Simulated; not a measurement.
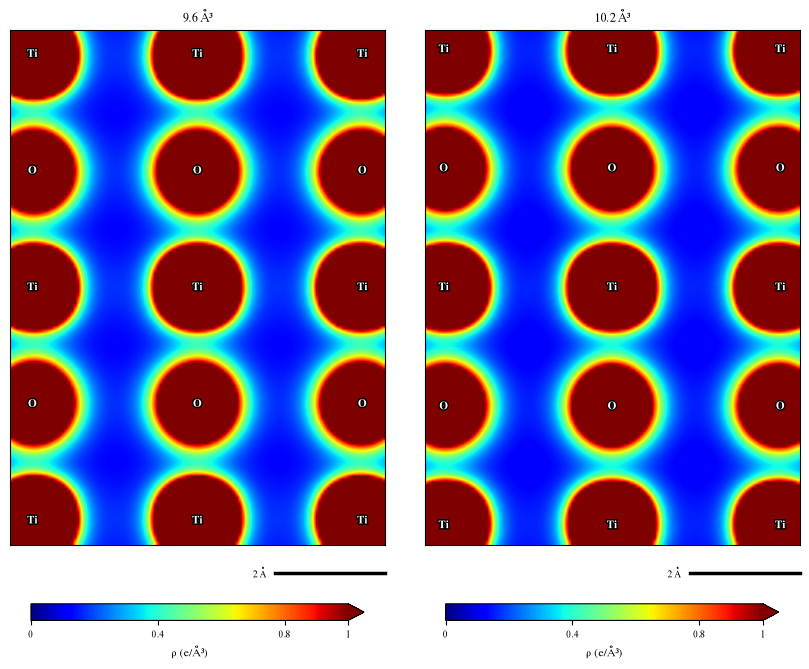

TiO. The valence charge density (pseudo) of cells scaled evenly to different volumes (given per atom above each panel), on the (11̄0) plane of each (indices in the axes of the cell below), at one length scale and on one colour scale.

Computed without spin polarisation.

The calculation used DFT, PBE, PAW with the program's default frozen-core files, scalar-relativistic.

In a PAW calculation such maps are meaningful between the atoms, not at the nuclei.

The largest cell:

```
CELL_PARAMETERS angstrom
0.00000 2.16775 2.16775
2.16775 0.00000 2.16775
2.16775 2.16775 0.00000
ATOMIC_POSITIONS crystal
Ti 0.00000 0.00000 0.00000
O 0.50000 0.50000 0.50000
```

| volume (Å³/atom) | Ti–O contact in the plane (Å) | ρ at its midpoint (e/Å³) | pressure (GPa) | 
| --- | --- | --- | --- |
| 9.59 | 2.125 | 0.419 | 5.3 | 
| 9.89 | 2.146 | ? | ? | 
| 10.19 | 2.168 | 0.379 | −7.6 | 

What values belong in the row with question marks?

Over the known rows ln ρ falls by 2.33 per Å of Ti–O distance (the line through the two), which gives 0.399 e/Å³ at 2.146 Å; the calculation gives 0.398 e/Å³. For the pressure, a straight line in volume between the neighbouring rows gives −1.2 GPa; the calculation gives −1.7, lower because pressure rises ever faster on compression.

Cost: 3 timed runs behind this (inputs of 2 atoms) needed 8.3 to 23 s of wall time each, on one thread of Arm Neoverse N1. Launch command: `dft run input.yaml --threads 1 --pin off --max-ram 2048MiB --backend cpu --events-out ev --progress --plain --runs-dir out`. The hosts were shared with other jobs. The program was a development build.
